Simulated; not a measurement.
# Energy of CdTe along a strain of the cell

System: CdTe (P-1, 4 atoms in the cell).
Method: DFT, PBE, PAW with the program's default frozen-core files, scalar-relativistic, no spin polarisation.

The 5 runs differ only in the geometry, by a strain of the cell at fixed fractional positions. Against run 3, the strain is εxx = −0.01 η, εxy = η, εxz = η, εyy = −0.01 η, εyz = η and εzz = −0.01 η. The structure derives from a Materials Project entry.

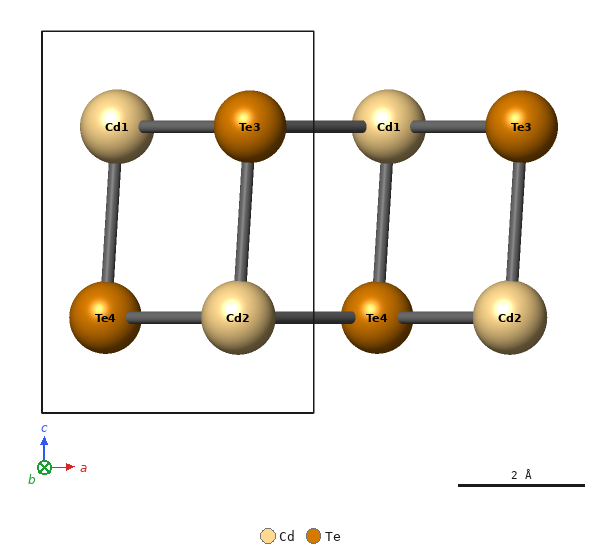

Figure 1. The structure of run 3 (ball-and-stick view of the cell of the calculation, repeated 2 × 1 × 1, along the b axis; atoms are numbered from 1 in the order of the input).

### Input of run 3
```yaml
crystal:
  lattice:
    - [3.049817955, -3.079282545, -0.00014659]
    - [3.080764045, 3.109935455, 0.0307995]
    - [0.03045326, 0.03045326, 6.090652]
  atoms:
    - { symbol: Cd, position: [0.27703, 0.72297, 0.75] }
    - { symbol: Cd, position: [0.72297, 0.27703, 0.25] }
    - { symbol: Te, position: [0.766137, 0.233863, 0.75] }
    - { symbol: Te, position: [0.233863, 0.766137, 0.25] }
kpoints:
  mp_grid: { grid: [9, 9, 6] }
scf:
  occupations: { method: fermi_dirac, width: 0.05 }
hamiltonian:
  xc: pbe
  pseudopotentials: { kind: paw }
output:
  forces: true
  stress: true
  eigenvalues: true
  efg: { contact_densities: true }
```

Command:
```bash
dft run input.yaml --threads 1 --pin off --max-ram 4096MiB --backend cpu --events-out ev --progress --plain --runs-dir out
```

Lattice vectors (Å) and fractional positions of run 3:
```
   3.049818   -3.079283   -0.000147
   3.080764    3.109935    0.030800
   0.030453    0.030453    6.090652
Cd  0.277030  0.722970  0.750000
Cd  0.722970  0.277030  0.250000
Te  0.766137  0.233863  0.750000
Te  0.233863  0.766137  0.250000
```

Run 2 differs from it as follows:
```diff
-    - [3.049817955, -3.079282545, -0.00014659]
-    - [3.080764045, 3.109935455, 0.0307995]
-    - [0.03045326, 0.03045326, 6.090652]
+    - [3.080764045, -3.109935455, 0.00014659]
+    - [3.049817955, 3.079282545, -0.0307995]
+    - [-0.03045326, -0.03045326, 6.090652]
```

### Results, with one run withheld

| run | strain parameter η (%) | free energy per atom, from the lowest run given (meV) | pressure (GPa) |
| --- | --- | --- | --- |
| 1 | −1.9901 | 3.31 | −0.24 |
| 2 | −0.9951 | ? | ? |
| 3 | 0.0000 | 0.00 | −0.26 |
| 4 | 0.4975 | 1.20 | −0.25 |
| 5 | 0.9951 | 3.22 | −0.24 |

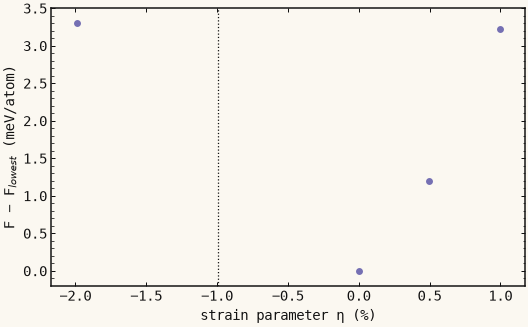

Figure 2. Free energy per atom of the runs given; the dotted line marks run 2.

Fit the runs given and predict run 2.

A quadratic polynomial in the coordinate, fitted to the 4 runs given, misses them by under 0.01 meV per atom. With x = η + 0.1244, it reads F = −0.17541 + 1.1944 x + 1.6415 x² (meV per atom). At run 2 it gives 0.03 meV per atom, and the run itself gives 0.01. The fit has its minimum at η = −0.4882 %.

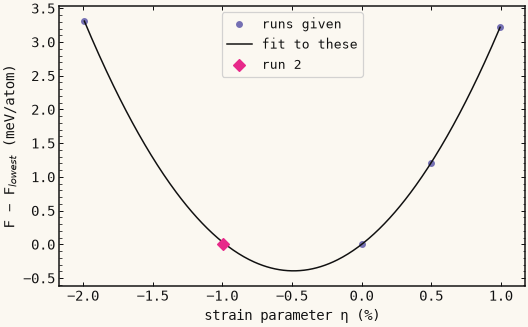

Figure 3. The fit and the withheld run.

### Output, shortened to warnings, some set-up lines, iterations and results (run 2)
```
Basis set: ecut = 420 eV, 2273 PW (Γ), exchange–correlation on 60×60×90 points (8 copies of the dense FFT grid, shifted against one another)
Symmetry: 2 space group operations
k-points: 244 of 486
Initial density: superposition of atomic densities (neutral atoms: chi_scale 0, normalization atom), corrected by the library's trained network
[...]
SCF iter   1: F=—  HF=-30469.950161 eV  |F-HF|=—  |Δ(HF+E_count)|=         —  Δρ=1.26e-3  dr2=3.70e-3  ethr=1.77e-3  ⟨swp⟩=7.3  Hψ=42481  notcnv=0  defer=135
SCF iter   2: F=—  HF=-30469.949761 eV  |F-HF|=—  |Δ(HF+E_count)|=   4.00e-4  Δρ=3.70e-4  dr2=1.15e-4  ethr=5.14e-6  ⟨swp⟩=2.4  Hψ=17908  notcnv=0  defer=405
SCF iter   3: F=—  HF=-30469.949821 eV  |F-HF|=—  |Δ(HF+E_count)|=   5.99e-5  Δρ=2.44e-4  dr2=6.03e-5  ethr=1.60e-7  ⟨swp⟩=2.0  Hψ=18959  notcnv=0  defer=405
SCF iter   4: F=—  HF=-30469.949760 eV  |F-HF|=—  |Δ(HF+E_count)|=   6.04e-5  Δρ=4.89e-5  dr2=1.65e-6  ethr=8.37e-8  ⟨swp⟩=2.0  Hψ=18457  notcnv=0  defer=405
SCF iter   5: F=-30469.949762 eV  HF=-30469.949762 eV  |F-HF|=2.66e-8  |Δ(HF+E_count)|=   1.29e-6  Δρ=8.33e-6  dr2=5.78e-8  ethr=2.30e-9  ⟨swp⟩=2.0  Hψ=18976  notcnv=0  …
SCF iter   6: F=-30469.949762 eV  HF=-30469.949762 eV  |F-HF|=3.39e-9  |Δ(HF+E_count)|=   5.26e-8  Δρ=2.85e-6  dr2=9.69e-9  ethr=8.03e-11  ⟨swp⟩=8.5  Hψ=51699  notcnv=0
SCF 1 converged in 6 iterations: F = -30469.949762 eV  dr2 = 9.69e-9
SCF converged after 6 iterations
Free energy (F): -30469.949762 eV
Harris-Foulkes:  -30469.949762 eV  (|F-HF|=3.39e-9)
Internal energy: -30469.932497 eV  (E = F + TS)
E sigma→0 (E₀):  -30469.941130 eV
Entropy (-TS):   -0.017264 eV (-4.316 meV/atom)
Fermi energy:    9.792232 eV
--- Per-component energies (eV) ---
  E_band       = -1419.850867
  E_kinetic    = 1369.400464
  E_local      = -9253.116869  (includes V_loc(G=0)·N_el)
  E_nonlocal   = -553.146191
  E_hartree    = 4754.786960
  E_xc         = -601.033928
  E_vxc        = -650.207142  (∫ρ·V_xc dr)
  E_paw        = -17492.334778  (= ΣΔE_a)
  E_vpaw       = -1842.355802  (= ΣTr[D̂ρ^β])
  E_aug_tail   = -0.000343  (compensation charges beyond the density's cutoff)
  E_ewald      = -8694.487812
  E_smearing   = -0.017264  (= −TS)
  E_closure    = -0.000000  (closes the sum)
  Σ components = -30469.949762   (vs F -30469.949762, Δ=0.00e0)
--- Forces (eV/Å), atoms counted from 1 ---
  atom   1  Cd    -0.00153600     0.04015026     0.00020984
  atom   2  Cd     0.00153600    -0.04015026    -0.00020984
  atom   3  Te     0.00210997     0.03621710    -0.00384781
  atom   4  Te    -0.00210997    -0.03621710     0.00384781
  max |Σ_I F_I| component: 0.00e0 eV/Å
--- Stress (GPa, compression-positive) ---
       -0.362005       0.141235       0.151188
        0.141235      -0.412330       0.157809
        0.151188       0.157809      -0.009354
  P = ⅓ Tr σ = -0.2612 GPa (-2.612 kbar)
--- PAW observables at the nuclei: V_zz in 10²¹ V/m², potentials from the cell's mean, atoms counted from 1 ---
  atom   1  Cd V_zz =    +0.525290   η = 0.8339   by run symmetry: allowed
            electrostatic potential = -7706.720294 V   contact ρ = 1035917.387630 e/Å³
  atom   2  Cd V_zz =    +0.525290   η = 0.8339   by run symmetry: allowed
            electrostatic potential = -7706.720294 V   contact ρ = 1035917.387630 e/Å³
  atom   3  Te V_zz =    -1.010128   η = 0.4229   by run symmetry: allowed
            electrostatic potential = -8648.887214 V   contact ρ = 1468737.332275 e/Å³
  atom   4  Te V_zz =    -1.010128   η = 0.4229   by run symmetry: allowed
            electrostatic potential = -8648.887214 V   contact ρ = 1468737.332275 e/Å³
```

Warnings of the run: the field gradients leave out spin–orbit coupling.

Run times: 5 timed runs behind this (inputs of 4 atoms) took 30 to 41 s of wall time each (median 31 s), on one thread of Intel Xeon 6975P-C (Granite Rapids). The hosts were shared with other jobs. The program was a development build.
